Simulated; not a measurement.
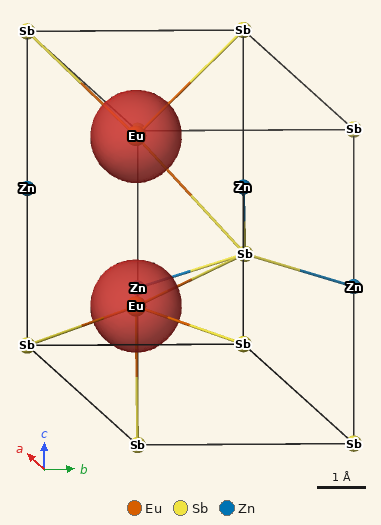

The picture shows: Eu2ZnSb2. Isosurface of the spin density (up minus down) at +0.15 e/Å³ (red), seen at an oblique angle. Sticks mark near contacts.

Space group P-6m2; a structure from a database of computed crystals, not necessarily the ambient phase; no Hubbard U on the f states and no spin–orbit coupling; spin-polarised.

Theory: DFT PBEsol, scalar-relativistic, plane waves, PAW.

The density is the valence pseudo-density of a PAW calculation; it isn't the true density close to the nuclei.

Q: Describe the spin distribution.

A: The spin density sits on Eu: +6.7 μB (×2) in one cell of 5 atoms, with smaller moments on other sites: Sb (up to −0.11 μB): parallel moments (a ferromagnetic arrangement) in this solution. The cell of the calculation (5 atoms) carries 13.8 μB of net spin moment.

Time and hardware: the PBEsol cell relaxation behind this (5 atoms in its input) needed 1.8 min on 8 threads of Arm Neoverse V1, with a peak memory of 1 GiB. The host was shared, so the time is rough. The program was a development build.
